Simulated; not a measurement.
System: MgO₂, space group R-3m (No. 166).

The given structure:
```
CELL_PARAMETERS angstrom
1.60476 0.92651 3.49398
-1.60476 0.92651 3.49398
0.00000 -1.85302 3.49398
ATOMIC_POSITIONS crystal
Mg 0.00000 0.00000 0.00000
O 0.42879 0.42879 0.42879
O 0.57121 0.57121 0.57121
```

How it was computed, with an electronic-structure code: biaxial strain in the xy plane and strain along z of a crystal, fractional coordinates fixed, by plane-wave density functional theory with PAW datasets, free energies less that of the undisturbed cell, pressure positive in compression. Level: r2SCAN, no spin polarisation.

```csv
setting,value
wave cutoff,500 eV
k mesh,12×12×12
occupations,Gaussian
smearing width,0.05 eV
k shift,"(0, 0, 0) (mesh steps)"
start,as given
```

What does the calculation give for the map of the energy change and pressure over strain zz and strain xx = yy? The grid: strain zz −0.03, −0.015, 0, 0.015, 0.03 ; strain xx = yy −0.03, −0.015, 0, 0.015, 0.03.

At the origin a neighbouring grid point lies 7.13 meV/atom lower, so the given structure isn't at the minimum of this landscape. The energy change is least, −7.13 meV/atom, at strain zz of −0.015 and strain xx = yy of −0.015, and largest, 61.93 meV/atom, at strain zz of 0.03 and strain xx = yy of 0.03. The pressure is least, −14.42 GPa, at strain zz of 0.03 and strain xx = yy of 0.03, and largest, 8.27 GPa, at strain zz of −0.03 and strain xx = yy of −0.03.

Energy change (meV/atom); rows strain xx = yy, columns strain zz:
```
        -0.03  -0.015      0  0.015   0.03
 -0.03   4.98   -2.35  -1.28   7.35  22.79
-0.015  -0.78   -7.13  -5.22   4.13  20.17
     0   2.93   -2.60   0.00   9.92  26.43
 0.015  15.11   10.26  13.42  23.78  40.63
  0.03  34.85   30.56  34.15  44.85  61.93
```

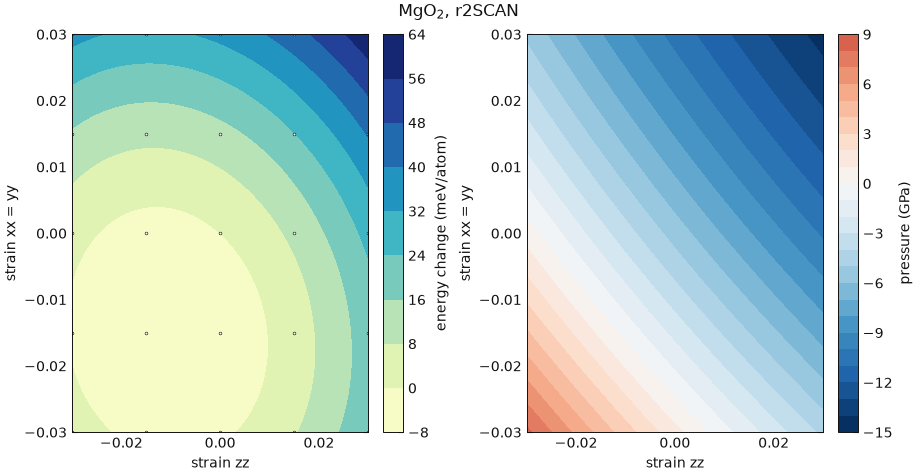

Note: reference crystal is not relaxed.

Cost: 24 of the runs behind this (r2SCAN single point; inputs of 3 atoms) took 5.3 to 7.8 s of wall time each (median 6.2 s), on one thread of Intel Xeon 6975P-C (Granite Rapids). Launch command: `dft run input.yaml --threads 1 --pin off --max-ram 2560MiB --backend cpu --events-out ev --progress --plain --runs-dir out`. The hosts were shared with other jobs. The program was a development build.
